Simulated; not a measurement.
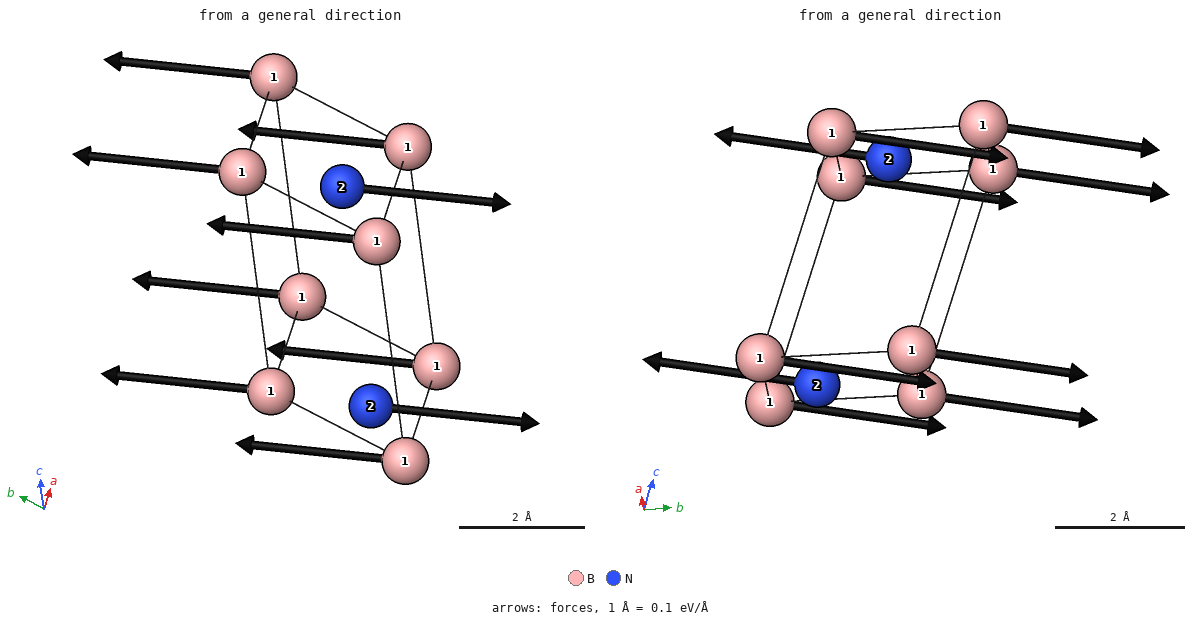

We look at a spheres-only model of the crystal from two general directions. The wireframe shows the cell (the run's own, in a reduced setting). The arrows are the computed forces on the atoms.

System: BN. Calculation details: DFT PBEsol, scalar-relativistic, plane waves, PAW; a cutoff energy of 420 eV, k-points about 0.24 Å⁻¹ apart, Gaussian smearing of 0.05 eV, no spin polarisation.

**Is this an equilibrium geometry?**

No. The atoms still feel forces of up to about 0.24 eV/Å, far above a usual threshold of 0.01 to 0.03 eV/Å.

**Which atom is pushed hardest?**

B1 and N2, about 0.24 eV/Å.

Starting structure: a structure listed in the Materials Project. The cell was then strained or its atoms displaced on purpose. It went into a calculation with the program.

The PBEsol single point behind this (2 atoms in its input) took 5.5 s of wall time on one thread (processor not recorded). The program was a development build.
